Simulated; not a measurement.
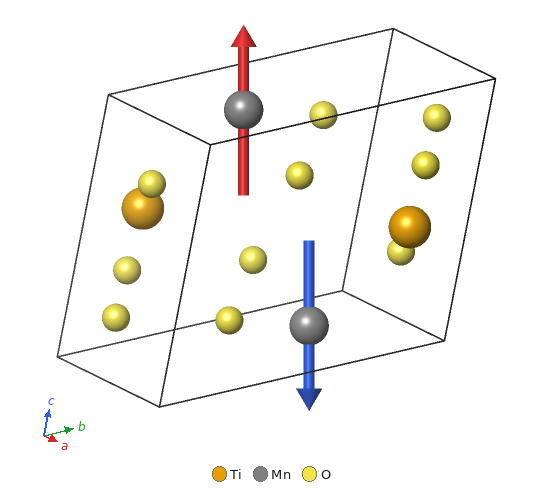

An orthographic spheres-only view of the structure, slightly off an axis. The edges of the cell (the run's own, in a reduced setting) are marked. Arrows are the site magnetic moments above 0.25 μB (those induced on non-metal atoms are left out); longer means larger, and red and blue are up and down (without spin-orbit coupling the axis itself is arbitrary).

This is the lowest state found for TiMnO3. Method used: DFT, PAW plane waves, PBE+U. It ran with plane waves to 420 eV, k-points about 0.37 Å⁻¹ apart, Fermi-Dirac smearing of 0.1 eV, U = 7.50 eV and J = 0.84 eV on Mn d, U = 2.10 eV and J = 0.82 eV on Ti d, collinear spins.

Classify the order and state the moments.

Answer. Antiferromagnetic (within this cell). Site moments: 1 Mn +4.2 μB and 1 Mn −4.2 μB. The net spin moment of the whole cell is 0.0 μB.

Where the cell comes from: a structure as deposited in the Crystallography Open Database, scaled to 101.2 % of the listed volume. No relaxation was applied. It was the input of a calculation with the program.

At this level of theory the cell isn't at rest (compressed, at 6 GPa), so its distances can differ from those at equilibrium, the more so the softer the solid, and its magnetic state may change on relaxation.

Cost: the run behind this (10 atoms in its input) needed 66 s (wall time) on 2 threads (processor not recorded). The program was a development build.
